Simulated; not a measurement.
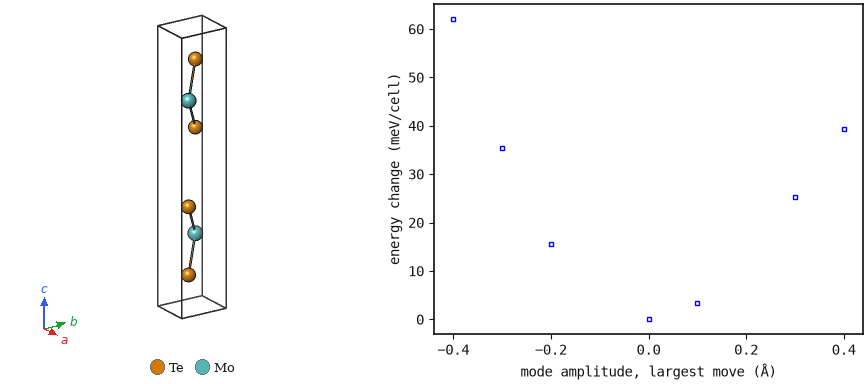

The figure shows the energy change against mode amplitude for Te₂Mo, space group P6_3/mmc (No. 194). The cell is drawn beside the plot.

The given structure:
```
CELL_PARAMETERS angstrom
3.56355 0.00000 0.00000
-1.78177 3.08612 0.00000
0.00000 0.00000 14.72622
ATOMIC_POSITIONS crystal
Te 0.33333 0.66667 0.62848
Te 0.66667 0.33333 0.12848
Te 0.33333 0.66667 0.87152
Te 0.66667 0.33333 0.37152
Mo 0.33333 0.66667 0.25000
Mo 0.66667 0.33333 0.75000
```

Displacement pattern for amplitude 1 (x, y, z for each atom, in the order of the cell):
| atom | x | y | z |
| --- | --- | --- | --- |
| Te1 | 0.71 | 0.71 | 0.00 |
| Te2 | −0.71 | −0.71 | 0.00 |
| Te3 | 0.71 | 0.71 | 0.00 |
| Te4 | −0.71 | −0.71 | 0.00 |
| Mo5 | −0.71 | −0.71 | 0.00 |
| Mo6 | 0.71 | 0.71 | 0.00 |

Method: a normal mode of the cell frozen into a crystal at growing amplitude, by plane-wave density functional theory with PAW datasets, free energies less that of the undisturbed cell, pressure positive in compression; scalar-relativistic. Level: r2SCAN, no spin polarisation.

wave cutoff 500 eV; k mesh 12×12×2; occupations Gaussian; smearing width 0.05 eV; k shift (0, 0, 0) (mesh steps); start relaxed.

From this curve and the settings, what does the calculation give for the force along the mode, pressure and gap on the k mesh at the same points?

The force along the mode falls from 0.2946 eV/Å at mode amplitude −0.4 Å to −0.1394 eV/Å at 0.4 Å, and changes sign near 0.0 Å. The pressure goes from 0.259 GPa at mode amplitude −0.4 Å to 0.179 GPa at 0.4 Å, not monotonically, with a low of 0.012 GPa at 0.0 Å. The gap on the k mesh stays open and runs from 1.040 eV at mode amplitude −0.4 Å to 1.042 eV at 0.4 Å, with its largest value, 1.058 eV, at 0.0 Å.

| mode amplitude, largest move (Å) | force along the mode (eV/Å) | pressure (GPa) | gap on the k mesh (eV) |
| --- | --- | --- | --- |
| −0.4 | 0.2946 | 0.259 | 1.040 |
| −0.3 | 0.2352 | 0.154 | 1.047 |
| −0.2 | 0.1593 | 0.075 | 1.052 |
| 0.0 | 0.0000 | 0.012 | 1.058 |
| 0.1 | −0.0652 | 0.026 | 1.056 |
| 0.3 | −0.1378 | 0.118 | 1.047 |
| 0.4 | −0.1394 | 0.179 | 1.042 |

Cost: 7 of the runs behind this (r2SCAN single point; inputs of 6 atoms) took 40 s to 2.2 min of wall time each (median 1.7 min), on 2 threads of Intel Xeon at 2.5 GHz (Skylake/Cascade Lake). Launch command: `dft run input.yaml --threads 2 --pin off --max-ram 5120MiB --backend cpu --events-out ev --progress --plain --runs-dir out`. The hosts were shared, so the times are rough. The program was a development build.
